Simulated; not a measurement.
# Two runs on HfO₂

System: HfO₂ (Pca2₁, 12 atoms in the cell).
Method of run A: Kohn-Sham DFT of a periodic cell, PBE, unnamed-code PAW, no spin polarisation (unnamed code).

The structure derives from a Materials Project entry. Text and figures count atoms from 1; the logs count them from 0 in places.

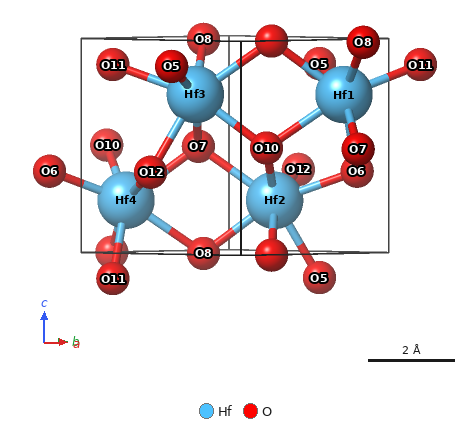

Figure 1. The input geometry (ball-and-stick view of the cell of the calculation, seen at an oblique angle; bonded neighbours outside the cell are drawn too; atoms are numbered from 1 in the order of the input). An atom can appear more than once, as a periodic image. Near neighbours in the periodic cell (some may lie outside the picture): Hf has 7 O at 2.02 to 2.23 Å; O has 3 Hf at 2.02 to 2.13 Å; O has 4 Hf at 2.11 to 2.23 Å.

**The input, run A**
```yaml
crystal:
  lattice:
    - [5.21946336, 0.0, 0.0]
    - [0.0, 5.00476369, 0.0]
    - [0.0, 0.0, 5.03268505]
  atoms:
    - { symbol: Hf, position: [0.966994, 0.73252082, 0.74144035] }
    - { symbol: Hf, position: [0.533006, 0.73252082, 0.24144035] }
    - { symbol: Hf, position: [0.466994, 0.26747918, 0.74144035] }
    - { symbol: Hf, position: [0.033006, 0.26747918, 0.24144035] }
    - { symbol: O, position: [0.63212745, 0.9286454, 0.87926726] }
    - { symbol: O, position: [0.86787255, 0.9286454, 0.37926726] }
    - { symbol: O, position: [0.23394852, 0.53988305, 0.49229239] }
    - { symbol: O, position: [0.26605148, 0.53988305, 0.99229239] }
    - { symbol: O, position: [0.76605148, 0.46011695, 0.99229239] }
    - { symbol: O, position: [0.73394852, 0.46011695, 0.49229239] }
    - { symbol: O, position: [0.13212745, 0.0713546, 0.87926726] }
    - { symbol: O, position: [0.36787255, 0.0713546, 0.37926726] }
hamiltonian:
  xc: pbe
  pseudopotentials: { kind: paw }
kpoints:
  mp_grid: { grid: [5, 6, 5] }
scf:
  occupations: { method: fermi_dirac, width: 0.05 }
output:
  forces: true
  stress: true
  eigenvalues: true
```

Command:
```bash
dft run input.yaml --threads 4 --pin off --max-ram 11264MiB --backend cpu --events-out ev --progress --plain --runs-dir out
```

Hardware: 4 threads of Arm Neoverse V1, 24 GiB of memory available, shared host.

**Output, shortened to warnings, some set-up lines, iterations and results (run A)**
```
Basis set: ecut = 420 eV, 2577 PW (Γ), exchange–correlation on 72×72×72 points (8 copies of the dense FFT grid, shifted against one another)
Symmetry: 4 space group operations
k-points: 36 of 150 (time reversal used)
Initial density: superposition of atomic densities (neutral atoms: chi_scale 0, normalization atom), corrected by the library's trained network
[...]
SCF iter   1: F=—  HF=-67446.243900 eV  |F-HF|=—  |Δ(HF+E_count)|=         —  Δρ=3.55e-3  dr2=1.16e-2  ethr=1.77e-3  ⟨swp⟩=5.4  Hψ=10335  notcnv=0  defer=99
SCF iter   2: F=—  HF=-67446.243770 eV  |F-HF|=—  |Δ(HF+E_count)|=   1.30e-4  Δρ=1.68e-3  dr2=1.50e-3  ethr=7.66e-6  ⟨swp⟩=2.0  Hψ=5976  notcnv=0  defer=122
SCF iter   3: F=—  HF=-67446.244342 eV  |F-HF|=—  |Δ(HF+E_count)|=   5.72e-4  Δρ=7.84e-4  dr2=4.71e-4  ethr=9.87e-7  ⟨swp⟩=2.1  Hψ=3926  notcnv=0  defer=8
SCF iter   4: F=—  HF=-67446.244597 eV  |F-HF|=—  |Δ(HF+E_count)|=   2.55e-4  Δρ=1.36e-4  dr2=2.77e-5  ethr=3.10e-7  ⟨swp⟩=2.0  Hψ=5147  notcnv=0  defer=8
SCF iter   5: F=—  HF=-67446.244846 eV  |F-HF|=—  |Δ(HF+E_count)|=   2.49e-4  Δρ=8.48e-5  dr2=7.58e-6  ethr=1.82e-8  ⟨swp⟩=2.0  Hψ=5696  notcnv=0  defer=8
SCF iter   6: F=—  HF=-67446.244844 eV  |F-HF|=—  |Δ(HF+E_count)|=   1.85e-6  Δρ=3.19e-5  dr2=1.37e-6  ethr=4.98e-9  ⟨swp⟩=2.0  Hψ=4752  notcnv=0  defer=8
SCF iter   7: F=—  HF=-67446.244844 eV  |F-HF|=—  |Δ(HF+E_count)|=   4.42e-7  Δρ=9.00e-6  dr2=1.08e-7  ethr=9.00e-10  ⟨swp⟩=2.0  Hψ=5124  notcnv=0  defer=8
SCF iter   8: F=-67446.244844 eV  HF=-67446.244844 eV  |F-HF|=4.95e-9  |Δ(HF+E_count)|=   2.00e-8  Δρ=3.19e-6  dr2=1.32e-8  ethr=6.58e-11  ⟨swp⟩=8.4  Hψ=12999  notcnv=0
SCF 1 converged in 8 iterations: F = -67446.244844 eV  dr2 = 1.32e-8
SCF converged after 8 iterations
Free energy (F): -67446.244844 eV
Harris-Foulkes:  -67446.244844 eV  (|F-HF|=4.95e-9)
Internal energy: -67446.244844 eV  (E = F + TS)
E sigma→0 (E₀):  -67446.244844 eV
Fermi energy:    17.456031 eV
--- Per-component energies (eV) ---
  E_band       = 178.533133
  E_kinetic    = 3097.861131
  E_local      = -23356.260817  (includes V_loc(G=0)·N_el)
  E_nonlocal   = -4586.472536
  E_hartree    = 10717.973360
  E_xc         = -1793.916995
  E_vxc        = -1822.956262  (∫ρ·V_xc dr)
  E_paw        = -28975.854599  (= ΣΔE_a)
  E_vpaw       = 5410.402054  (= ΣTr[D̂ρ^β])
  E_aug_tail   = 0.019849  (compensation charges beyond the density's cutoff)
  E_ewald      = -22549.594236
  E_smearing   = -0.000000  (= −TS)
  E_closure    = 0.000000  (closes the sum)
  Σ components = -67446.244844   (vs F -67446.244844, Δ=0.00e0)
--- Forces (eV/Å), atoms counted from 1 ---
  atom   1  Hf     0.05242420    -0.02691706     0.08950079
  atom   2  Hf    -0.05242420    -0.02691706     0.08950079
  atom   3  Hf     0.05242420     0.02691706     0.08950079
  atom   4  Hf    -0.05242420     0.02691706     0.08950079
  atom   5  O     -0.02969779    -0.03399169    -0.01108549
  atom   6  O      0.02969779    -0.03399169    -0.01108549
  atom   7  O      0.03439411     0.07911244    -0.07841219
  atom   8  O     -0.03439411     0.07911244    -0.07841219
  atom   9  O     -0.03439411    -0.07911244    -0.07841219
  atom  10  O      0.03439411    -0.07911244    -0.07841219
  atom  11  O     -0.02969779     0.03399169    -0.01108549
  atom  12  O      0.02969779     0.03399169    -0.01108549
  max |Σ_I F_I| component: 1.24e-5 eV/Å
--- Stress (GPa, compression-positive) ---
        9.831259       0.000000       0.000000
        0.000000       9.930010       0.000000
        0.000000       0.000000       9.508918
  P = ⅓ Tr σ = 9.7567 GPa (97.567 kbar)
```

For run B the input was changed thus:
```diff
-  pseudopotentials: { kind: paw }
+  pseudopotentials: { kind: paw, source: jth }
```

What does this change do to the results?

The total energies belong to different models, so their difference says nothing on which is more stable or more accurate. The pressure goes from 9.76 to 7.05 GPa. The largest force goes from 0.117 to 0.079 eV/Å. The SCF takes 9 iterations against 8. The default cutoff goes from 420 to 1380 eV with the change. The plane waves at Γ go from 2577 to 15291. On the same kind of shared host run B took about 2.7 times as long. The two runs start from different initial densities, which also moves the count.

**Output, shortened to warnings, some set-up lines, iterations and results (run B)**
```
Warning: [file] the checks of this Hf dataset prove no rule for summing its radial tables, as where they were carried onto another mesh than they were made on, and Gregory's rule is taken, under which a leading mesh point left out moves its sums only by what lay on the interval it spanned. That does not make them correct, and they differ from Quantum ESPRESSO's on this file; a re-export a …
Warning: [file] the checks of this O dataset prove no rule for summing its radial tables, as where they were carried onto another mesh than they were made on, and Gregory's rule is taken, under which a leading mesh point left out moves its sums only by what lay on the interval it spanned. That does not make them correct, and they differ from Quantum ESPRESSO's on this file; a re-export a fraction …
Basis set: ecut = 1380 eV, 15291 PW (Γ), exchange–correlation on 128×128×128 points (8 copies of the dense FFT grid, shifted against one another)
Symmetry: 4 space group operations
k-points: 36 of 150 (time reversal used)
Initial density: superposition of atomic densities (chi_scale 0.1, normalization cell, long waves kept (reshape's long-wave potential 0.01 eV rms))
[...]
SCF iter   1: F=—  HF=-42451.896426 eV  |F-HF|=—  |Δ(HF+E_count)|=         —  Δρ=5.89e-2  dr2=4.52e0  ethr=3.10e-3  ⟨swp⟩=6.9  Hψ=10446  notcnv=0  defer=1
SCF iter   2: F=—  HF=-42451.248678 eV  |F-HF|=—  |Δ(HF+E_count)|=   6.48e-1  Δρ=3.38e-2  dr2=9.23e-1  ethr=3.10e-3  ⟨swp⟩=2.4  Hψ=3698  notcnv=0  defer=197
SCF iter   3: F=—  HF=-42451.255972 eV  |F-HF|=—  |Δ(HF+E_count)|=   7.29e-3  Δρ=1.40e-2  dr2=2.76e-1  ethr=9.62e-4  ⟨swp⟩=3.1  Hψ=3181  notcnv=0  defer=197
SCF iter   4: F=—  HF=-42451.260009 eV  |F-HF|=—  |Δ(HF+E_count)|=   4.04e-3  Δρ=2.30e-3  dr2=5.59e-3  ethr=2.87e-4  ⟨swp⟩=2.0  Hψ=3264  notcnv=0  defer=197
SCF iter   5: F=—  HF=-42451.266289 eV  |F-HF|=—  |Δ(HF+E_count)|=   6.28e-3  Δρ=1.42e-3  dr2=2.07e-3  ethr=5.82e-6  ⟨swp⟩=2.0  Hψ=3133  notcnv=0  defer=125
SCF iter   6: F=—  HF=-42451.266293 eV  |F-HF|=—  |Δ(HF+E_count)|=   3.99e-6  Δρ=4.49e-4  dr2=2.04e-4  ethr=2.15e-6  ⟨swp⟩=2.1  Hψ=3229  notcnv=0  defer=124
SCF iter   7: F=—  HF=-42451.266411 eV  |F-HF|=—  |Δ(HF+E_count)|=   1.18e-4  Δρ=8.75e-5  dr2=8.62e-6  ethr=2.13e-7  ⟨swp⟩=2.0  Hψ=3167  notcnv=0  defer=124
SCF iter   8: F=—  HF=-42451.266487 eV  |F-HF|=—  |Δ(HF+E_count)|=   7.65e-5  Δρ=1.21e-5  dr2=1.73e-7  ethr=8.98e-9  ⟨swp⟩=2.0  Hψ=3722  notcnv=0  defer=124
SCF iter   9: F=-42451.266487 eV  HF=-42451.266487 eV  |F-HF|=2.36e-9  |Δ(HF+E_count)|=   2.88e-7  Δρ=1.93e-6  dr2=4.56e-9  ethr=1.04e-10  ⟨swp⟩=14.4  Hψ=10681  notcnv=0
SCF 1 converged in 9 iterations: F = -42451.266487 eV  dr2 = 4.56e-9
SCF converged after 9 iterations
Free energy (F): -42451.266487 eV
Harris-Foulkes:  -42451.266487 eV  (|F-HF|=2.36e-9)
Internal energy: -42451.266487 eV  (E = F + TS)
E sigma→0 (E₀):  -42451.266487 eV
Fermi energy:    14.170265 eV
--- Per-component energies (eV) ---
  E_band       = -424.816823
  E_kinetic    = 2240.254761
  E_local      = -1838.894189  (includes V_loc(G=0)·N_el)
  E_nonlocal   = -1743.237329
  E_hartree    = 1478.183999
  E_xc         = -1633.662308
  E_vxc        = -1273.629408  (∫ρ·V_xc dr)
  E_paw        = -33635.954259  (= ΣΔE_a)
  E_vpaw       = -765.680463  (= ΣTr[D̂ρ^β])
  E_aug_tail   = 0.000099  (compensation charges beyond the density's cutoff)
  E_ewald      = -7317.957263
  E_smearing   = -0.000000  (= −TS)
  E_closure    = 0.000000  (closes the sum)
  Σ components = -42451.266487   (vs F -42451.266487, Δ=0.00e0)
--- Forces (eV/Å), atoms counted from 1 ---
  atom   1  Hf     0.00614532    -0.04045898     0.04651597
  atom   2  Hf    -0.00614532    -0.04045898     0.04651597
  atom   3  Hf     0.00614532     0.04045898     0.04651597
  atom   4  Hf    -0.00614532     0.04045898     0.04651597
  atom   5  O     -0.00144425    -0.04082858     0.00987577
  atom   6  O      0.00144425    -0.04082858     0.00987577
  atom   7  O      0.03471558     0.04369438    -0.05639392
  atom   8  O     -0.03471558     0.04369438    -0.05639392
  atom   9  O     -0.03471558    -0.04369438    -0.05639392
  atom  10  O      0.03471558    -0.04369438    -0.05639392
  atom  11  O     -0.00144425     0.04082858     0.00987577
  atom  12  O      0.00144425     0.04082858     0.00987577
  max |Σ_I F_I| component: 8.71e-6 eV/Å
--- Stress (GPa, compression-positive) ---
        7.019034       0.000000       0.000000
        0.000000       7.292104       0.000000
        0.000000       0.000000       6.834320
  P = ⅓ Tr σ = 7.0485 GPa (70.485 kbar)
```

**The two runs side by side**

```tsv
quantity	run A	run B
outcome	converged	converged
free energy per atom (eV)	−5620.5204	−3537.6055
gap on the mesh (eV)	4.48	4.45
pressure (GPa)	9.76	7.05
largest force (eV/Å)	0.117	0.079
SCF iterations	8	9
irreducible k-points	36	36
plane waves at Γ	2577	15291
wall time (shared host)	13 s	36 s
```

For both runs: Spin–orbit coupling is left out, which matters for Hf. For run A: The cell is under a pressure of 9.8 GPa at this level, so it is not at its equilibrium volume. For run B: The cell is under a pressure of 7.0 GPa at this level, so it is not at its equilibrium volume.
